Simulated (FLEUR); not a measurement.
**SiC: 5 runs along one coordinate**

System: SiC (2 atoms in the cell).
Method: Kohn-Sham DFT of a periodic cell, LDA, all-electron, no spin polarisation (FLEUR MaX-R8.1 (later development tree)).

The 5 runs differ only in the geometry, by an even scaling of the cell at fixed fractional positions. The structure derives from an entry of the Crystallography Open Database.

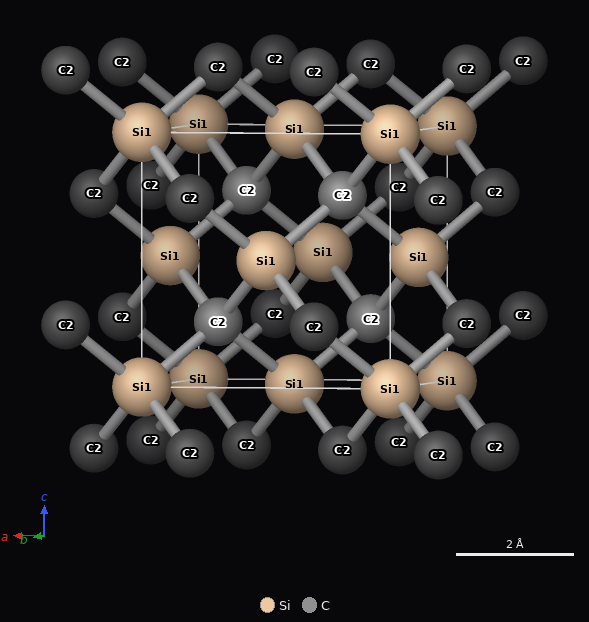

Figure 1. The structure of run 3 (ball-and-stick view of the cell 4 times as large as that of the calculation, set on its symmetry axes, seen at an oblique angle; neighbours outside the cell are drawn fainter; atoms are numbered from 1 in the order of the input).

### Input of run 3
```
<?xml version="1.0" encoding="UTF-8" standalone="no"?>
<fleurInput fleurInputVersion="0.39">
   <comment>
      SiC                                                                                                 
   </comment>
   <calculationSetup>
      <cutoffs Kmax="5.7" Gmax="17.7" GmaxXC="17.7" numbands="0"/>
      <scfLoop itmax="60" minDistance="0.00001" maxIterBroyd="15" imix="Anderson" alpha="0.05" precondParam="0.0" spinf="2.0" sdNocoIR="T"/>
      <coreElectrons ctail="T" frcor="F" kcrel="0" coretail_lmax="0"/>
      <xcFunctional name="vwn" relativisticCorrections="F"/>
      <magnetism jspins="1"/>
      <soc l_soc="F" theta="0.0" phi="0.0" spav="F"/>
      <expertModes spex="0" secvar="F"/>
      <geometryOptimization l_f="F" forcealpha="1.0" forcemix="BFGS" epsdisp="0.00001" epsforce="0.00001"/>
      <ldaU l_linMix="F" mixParam="0.05" spinf="1.0"/>
   </calculationSetup>
   <cell>
      <bzIntegration valenceElectrons="16.0" mode="hist" fermiSmearingEnergy="0.00183747">
         <kPointListSelection listName="default-1"/>
         <!-- k-points included here -->
         <xi:include xmlns:xi="http://www.w3.org/2001/XInclude" href="kpts.xml"> </xi:include>
      </bzIntegration>
      <!-- symmetry operations included here -->
      <xi:include xmlns:xi="http://www.w3.org/2001/XInclude" href="sym.xml"> </xi:include>
      <bulkLattice scale="1.0000000000">
         <bravaisMatrix>
            <row-1>    0.0000000000000000     4.1177132255033992     4.1177132255033992</row-1>
            <row-2>    4.1177132255033992     0.0000000000000000     4.1177132255033992</row-2>
            <row-3>    4.1177132255033992     4.1177132255033992     0.0000000000000000</row-3>
         </bravaisMatrix>
      </bulkLattice>
   </cell>
   <atomSpecies>
      <species name="Silicon (Si)" element="Si" atomicNumber="14">
         <mtSphere radius="1.72" gridPoints="585" logIncrement="0.019"/>
         <atomicCutoffs lmax="8" lnonsphr="6"/>
         <electronConfig flipSpins="F">
            <coreConfig>(1s1/2)</coreConfig>
            <valenceConfig>(2s1/2) (2p1/2) (2p3/2) (3s1/2) (3p1/2) (3p3/2)</valenceConfig>
            <stateOccupation state="(3p1/2)" spinUp="0.333333" spinDown="0.333333"/>
            <stateOccupation state="(3p3/2)" spinUp="0.666667" spinDown="0.666667"/>
         </electronConfig>
         <energyParameters s="3" p="3" d="3" f="4"/>
         <lo type="SCLO" l="0" n="2" eDeriv="0"/>
         <lo type="SCLO" l="1" n="2" eDeriv="0"/>
         <lo type="SCLO" l="2" n="3" eDeriv="2"/>
         <lo type="SCLO" l="3" n="4" eDeriv="2"/>
      </species>
      <species name="Carbon (C)" element="C" atomicNumber="6">
         <mtSphere radius="1.49" gridPoints="507" logIncrement="0.02"/>
         <atomicCutoffs lmax="8" lnonsphr="6"/>
         <electronConfig flipSpins="F">
            <coreConfig>(1s1/2)</coreConfig>
            <valenceConfig>(2s1/2) (2p1/2) (2p3/2)</valenceConfig>
            <stateOccupation state="(2p1/2)" spinUp="0.333333" spinDown="0.333333"/>
            <stateOccupation state="(2p3/2)" spinUp="0.666667" spinDown="0.666667"/>
         </electronConfig>
         <energyParameters s="2" p="2" d="3" f="4"/>
         <lo type="SCLO" l="0" n="2" eDeriv="2"/>
         <lo type="SCLO" l="1" n="2" eDeriv="2"/>
         <lo type="SCLO" l="2" n="3" eDeriv="2"/>
      </species>
   </atomSpecies>
   <atomGroups>
      <atomGroup species="Silicon (Si)">
         <relPos label="                   1">.0000000000 .0000000000 .0000000000</relPos>
         <force calculate="T" relaxXYZ="TTT"/>
      </atomGroup>
      <atomGroup species="Carbon (C)">
         <relPos label="                   2">-1.000/4.000 -1.000/4.000 -1.000/4.000</relPos>
         <force calculate="T" relaxXYZ="TTT"/>
      </atomGroup>
   </atomGroups>
   <output dos="F" band="F" slice="F">
      <checks vchk="F" cdinf="F"/>
      <bandDOS minEnergy="-.5*Htr" maxEnergy="0.5*Htr" sigma="0.015" storeEVData="T"/>
      <vacuumDOS vacdos="F" integ="F" star="F" nstars="0" locx1="0.0" locy1="0.0" locx2="0.0" locy2="0.0" nstm="0" tworkf="0.0"/>
      <unfoldingBand unfoldBand="F" supercellX="1" supercellY="1" supercellZ="1"/>
      <plotting iplot="0" polar="F">
         <plot TwoD="T" vec1="  1.0  0.0  0.0" vec2="  0.0  1.0  0.0" vec3="  0.0  0.0  1.0" zero="  0.0  0.0  0.0" file="plot"/>
      </plotting>
      <chargeDensitySlicing numkpt="0" minEigenval="0.0" maxEigenval="0.0" nnne="0" pallst="F"/>
      <specialOutput eonly="F"/>
      <moessbauerParams electricFieldGradient="T" isomerShift="T" coreHyperfine="T" valenceHyperfine="T"/>
      <magneticCircularDichroism mcd="F" energyLo="-10.0" energyUp="0.0"/>
   </output>
  <!-- We include the file relax.xml here to enable relaxations (see documentation) -->
  <xi:include xmlns:xi="http://www.w3.org/2001/XInclude" href="relax.xml"> <xi:fallback/> </xi:include>
</fleurInput>
```

Command:
```bash
inpgen -f crystal.txt -profile fastHighL; fleur_MPI
```

Lattice vectors (Å) and fractional positions of run 3:
```
   0.000000    2.179000    2.179000
   2.179000    0.000000    2.179000
   2.179000    2.179000    0.000000
Si  0.000000  0.000000  0.000000
C   0.750000  0.750000  0.750000
```

Run 4 has the same physical settings and fractional positions; its lattice vectors (Å) are:
```
   0.000000    2.207674    2.207674
   2.207674    0.000000    2.207674
   2.207674    2.207674    0.000000
```

### Results, with one run withheld

```csv
run,volume per atom (Å³),"free energy per atom, from the lowest run given (meV)",gap on the mesh (eV)
1,9.725,9.65,1.26
2,9.932,0.00,1.28
3,10.346,0.09,1.32
4,10.760,?,?
5,10.967,40.14,1.36
```

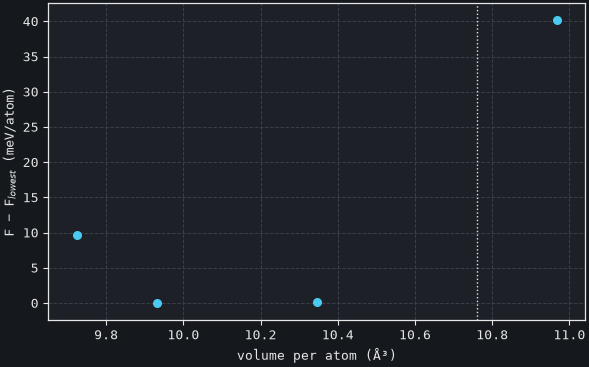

Figure 2. Free energy per atom of the runs given; the dotted line marks run 4.

Fit the runs given and predict run 4.

A quadratic polynomial in V^(−2/3) (the Birch–Murnaghan form), fitted to the 4 runs given, misses them by at most 0.02 meV per atom. With x = V^(−2/3) − 0.21228 Å⁻², it reads F = −2.4131 − 910.31 x + 3.5884e+05 x² (meV per atom). At run 4 it gives 22.17 meV per atom, and the run itself gives 22.15. The fit has its minimum at 10.133 Å³ per atom, where V d²F/dV² gives 230 GPa: the bulk modulus at this level, since symmetry fixes the shape and the positions. The gap on the mesh goes, without turning, from 1.26 eV in run 1 to 1.36 eV in run 5; run 4 has 1.35 eV. These are gaps of this functional on this mesh, which can miss the band edges; they aren't the measured gap.

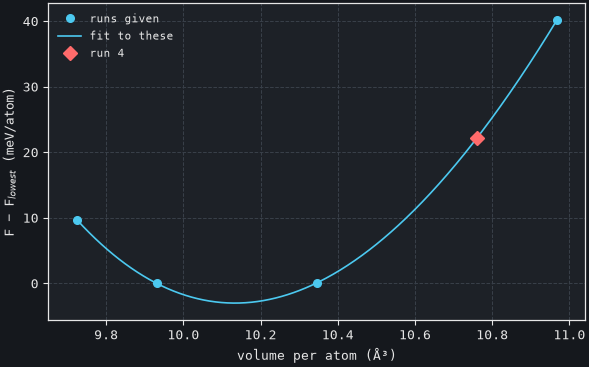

Figure 3. The fit and the withheld run.

### End of the output (run 4)
```
[...]

 Iteration:     7   Distance:       0.16616044 me/bohr^3
Nuclear radius smaller than smallest radial mesh point for atom type 2 -- skipping its core isomer shift
Nuclear radius smaller than smallest radial mesh point for atom type 2 -- skipping its isomer shift

 Iteration:     8   Distance:       0.01585166 me/bohr^3
Nuclear radius smaller than smallest radial mesh point for atom type 2 -- skipping its core isomer shift
Nuclear radius smaller than smallest radial mesh point for atom type 2 -- skipping its isomer shift

 Iteration:     9   Distance:       0.01146697 me/bohr^3
Nuclear radius smaller than smallest radial mesh point for atom type 2 -- skipping its core isomer shift
Nuclear radius smaller than smallest radial mesh point for atom type 2 -- skipping its isomer shift

 Iteration:    10   Distance:       0.00156214 me/bohr^3
Nuclear radius smaller than smallest radial mesh point for atom type 2 -- skipping its core isomer shift
Nuclear radius smaller than smallest radial mesh point for atom type 2 -- skipping its isomer shift

 Iteration:    11   Distance:       0.00335657 me/bohr^3
Nuclear radius smaller than smallest radial mesh point for atom type 2 -- skipping its core isomer shift
Nuclear radius smaller than smallest radial mesh point for atom type 2 -- skipping its isomer shift

 Iteration:    12   Distance:       0.00014780 me/bohr^3
Nuclear radius smaller than smallest radial mesh point for atom type 2 -- skipping its core isomer shift
Nuclear radius smaller than smallest radial mesh point for atom type 2 -- skipping its isomer shift

 Iteration:    13   Distance:       0.00001848 me/bohr^3
Nuclear radius smaller than smallest radial mesh point for atom type 2 -- skipping its core isomer shift
Nuclear radius smaller than smallest radial mesh point for atom type 2 -- skipping its isomer shift

 Iteration:    14   Distance:       0.00000167 me/bohr^3

 ********************************************************************
 Run finished successfully
 Stop message:
   all done
 ********************************************************************
```

Timing: 5 timed runs behind this (LDA equation of state; inputs of 2 atoms) took 75 to 96 s of wall time each (median 85 s), on one thread of Arm Neoverse V1. The hosts were shared, so the times are rough.
